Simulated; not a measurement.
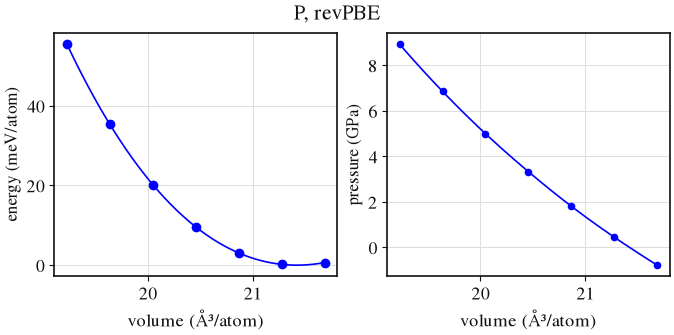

Plotted: energy and pressure against volume for P, space group Cmce (No. 64).

Cell as given: a = 5.708 Å, b = 5.708 Å, c = 4.544 Å, α = 90.00°, β = 90.00°, γ = 146.44°; 4 atoms.

Calculation: plane-wave DFT, no spin polarisation; energies at scaled volumes of the given cell, shape and fractions fixed, counted from the fit's minimum, third-order Birch-Murnaghan fit. Level: revPBE.

k mesh 8×8×6; occupations Fermi–Dirac; smearing width 0.05 eV; potentials built-in PAW; wave cutoff 420 eV; density cutoff 1680 eV.

Give the fitted equation-of-state parameters.

Answer. A third-order Birch–Murnaghan fit gives V0 = 21.42 Å³/atom, B0 = 65.4 GPa and B′ = 4.3.

Read off the course of the pressure.

Answer. It falls from 8.93 GPa at volume 19.23 Å³/atom to −0.78 GPa at 21.69 Å³/atom, and changes sign near 21.43 Å³/atom.

Limits of the calculation: the functional was run on potentials made for another functional; the atomic fractions, and in a volume scan the shape, are frozen while scaling, which makes layered, chain and framework solids too stiff.

The revPBE equation of state behind this (4 atoms in its input) needed 75 s (wall time) on 2 threads of Intel Xeon at 2.5 GHz (Skylake/Cascade Lake). The host was shared with other jobs. The program was a development build.
